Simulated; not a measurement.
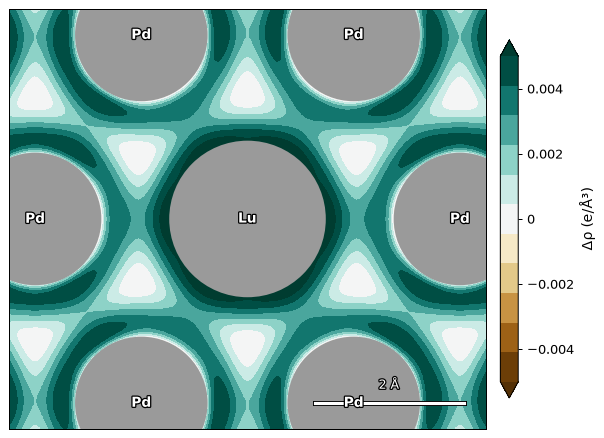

LuPd3: difference of two self-consistent densities at the same geometry, ρ(LDA) − ρ(PBE), on the (111) plane of the conventional cell. Grey discs cover the cores, where the PAW densities can't be compared. Cores are masked to 1.0 Å (Lu) and 0.9 Å (Pd).

Space group Pm-3m.

Both runs: unnamed code, scalar-relativistic, plane waves and PAW, same cutoff, k-points and PAW files (made with PBE).

```cif
data_structure
_symmetry_space_group_name_H-M 'P 1'
_symmetry_Int_Tables_number 1
_cell_length_a 4.0290
_cell_length_b 4.0290
_cell_length_c 4.0290
_cell_angle_alpha 90.000
_cell_angle_beta 90.000
_cell_angle_gamma 90.000
_cell_volume 65.40
loop_
_atom_site_label
_atom_site_type_symbol
_atom_site_fract_x
_atom_site_fract_y
_atom_site_fract_z
_atom_site_occupancy
Lu1 Lu 0.00000 0.00000 0.00000 1
Pd1 Pd 0.00000 0.50000 0.50000 1
Pd2 Pd 0.50000 0.00000 0.50000 1
Pd3 Pd 0.50000 0.50000 0.00000 1
```

What differs between the two levels of theory?

Against PBE, and outside the masked cores, the largest gain lies at the edge of the masked core of Lu, and the largest loss, 0.003 e/Å³, lies 2.0 Å from a lutetium nucleus and 2.0 Å from a palladium one.
- Bader charges are Lu +1.59 and Pd −0.53 e with PBE and Lu +1.54 and Pd −0.51 e with LDA. Among metals such charges hang on how the charge between the atoms is shared out.
- At this volume the pressure is 7 GPa with PBE and −6 GPa with LDA.

Run times: 19 s (LDA) and 20 s (base cell), on 1 thread of Arm Neoverse V1, on a shared host.
